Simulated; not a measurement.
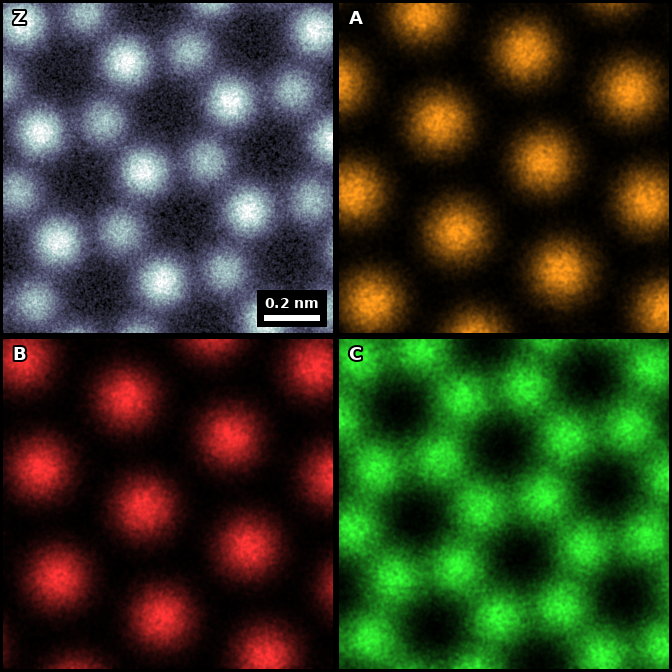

AlGaAs2 (P3m1, No. 156) along [001]. Panel Z: The image is simulated as a sum over atoms of Z^1.8, blurred by a 1.30 Å probe (no channelling). The probe carries 25 % of its weight in a tail 2.5 times as wide. The display is stretched by a gamma of 0.65; percentages refer to the linear signal. Shot noise was added. The other panels are simulated element maps (the number of atoms of one element along the beam, blurred by 1.7 Å, with counting noise; each on its own scale, no channelling). Atomic positions: the geometry relaxed with DFT PBE, scalar-relativistic, plane waves, PAW.

```yaml
crystal:
  lattice:
    - [4.04621, 0.00000, 0.00000]
    - [-2.02311, 3.50412, 0.00000]
    - [0.00000, 0.00000, 6.65834]
  atoms:
    - { symbol: Ga, position: [0.66667, 0.33333, 0.99828] }
    - { symbol: Al, position: [0.33333, 0.66667, 0.50025] }
    - { symbol: As, position: [0.66667, 0.33333, 0.62358] }
    - { symbol: As, position: [0.33333, 0.66667, 0.12590] }
```

**Which element does each lettered map show?**

A: Al, B: Ga, C: As. The projected cell (4.05 × 4.05 Å, 120°) holds 2 columns: 1 of As + Ga and 1 of As + Al. Columns shared by several elements: As + Ga and As + Al.

Time and hardware: the PBE cell relaxation behind this (8 atoms in its input) needed 5.8 min of wall time on one thread of Intel Xeon Platinum 8488C (Sapphire Rapids), with a peak memory of 1.1 GiB. The command was `dft run input.yaml --threads 1 --pin off --max-ram 2560MiB --backend cpu --events-out ev --progress --plain --runs-dir out`. The host was shared, and the program was a development build.
